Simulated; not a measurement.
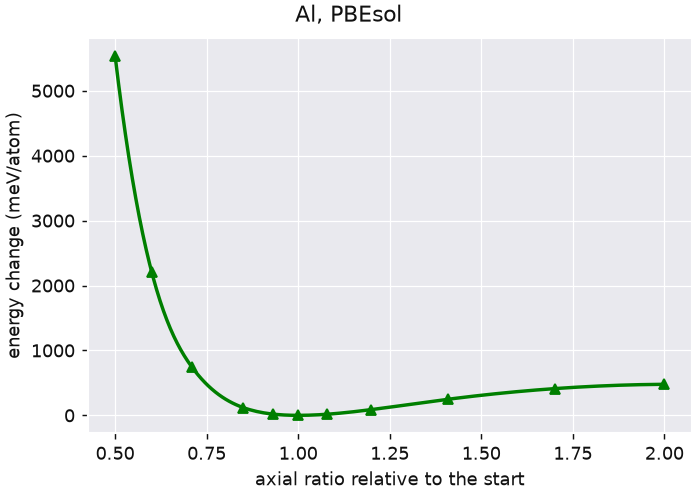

The figure shows the energy change against relative axial ratio for Al, space group Im-3m (No. 229).

Structure:
```xyz
1
Lattice="-1.5912 1.5912 1.5912 1.5912 -1.5912 1.5912 1.5912 1.5912 -1.5912" Properties=species:S:1:pos:R:3 pbc="T T T"
Al    0.0000    0.0000    0.0000
```

Computed with an electronic-structure code: deformation of a crystal at fixed volume, lengths along the axis scaled against those across it, fractional coordinates fixed, by plane-wave density functional theory with PAW datasets, free energies less that of the undisturbed cell; scalar-relativistic. Level: PBEsol, no spin polarisation.

- wave cutoff: 420 eV
- k mesh: 24×24×24
- occupations: Gaussian
- smearing width: 0.15 eV
- k shift: (0, 0, 0) (mesh steps)
- start: as given
- path: trigonal
- axis direction: (0.5774, 0.5774, 0.5774) (Cartesian unit vector)

Where does the curve of the energy change have its lowest point?

The lowest computed point is at relative axial ratio 1.00 (0 meV/atom), in a single well.

Note: reference crystal is not relaxed.

Cost: 11 of the runs behind this (PBEsol single point) took 2.9 to 11 s of wall time each (median 7.2 s), on one thread of Intel Xeon at 2.7 GHz. The hosts were shared, so the times are rough. The program was a development build.
